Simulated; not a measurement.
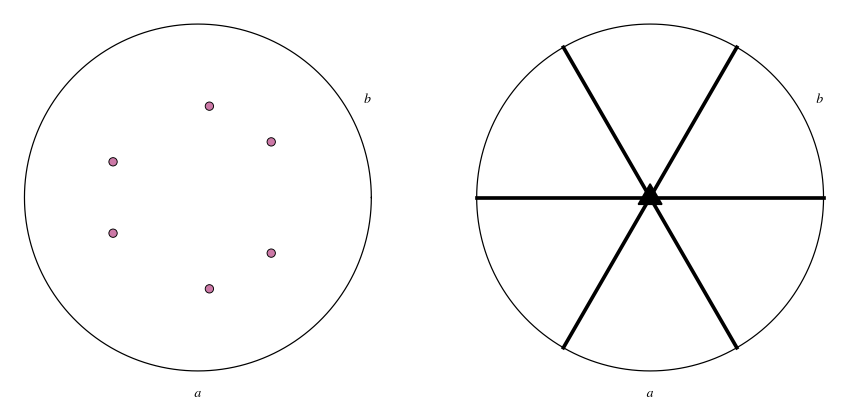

Stereographic projection: filled dots lie in the upper hemisphere, open rings in the lower; heavy lines are mirror planes (a heavy rim: a mirror in the plane of the page); lens, triangle, square and hexagon are 2-, 3-, 4- and 6-fold axes, a lens in an open square is −4, a triangle in an open hexagon −6; thin dashed diameters join the ends of axes that lie in the page; a small open circle marks inversion. The c axis points at the viewer. Left: one general form; right: the symmetry elements. Computed from the symmetry operations of a computed or model structure of composition KNbO3.

### Name the crystal class.

3m (C3v), order 6, trigonal system: one threefold axis, three mirror planes.

### Which physical properties does it allow?

It is not centrosymmetric; polar, so pyroelectricity and piezoelectricity are allowed; it is not chiral.

Timing: the PBE single point behind this (5 atoms in its input) took 5.8 s of wall time on one thread (processor not recorded). The program was a development build.
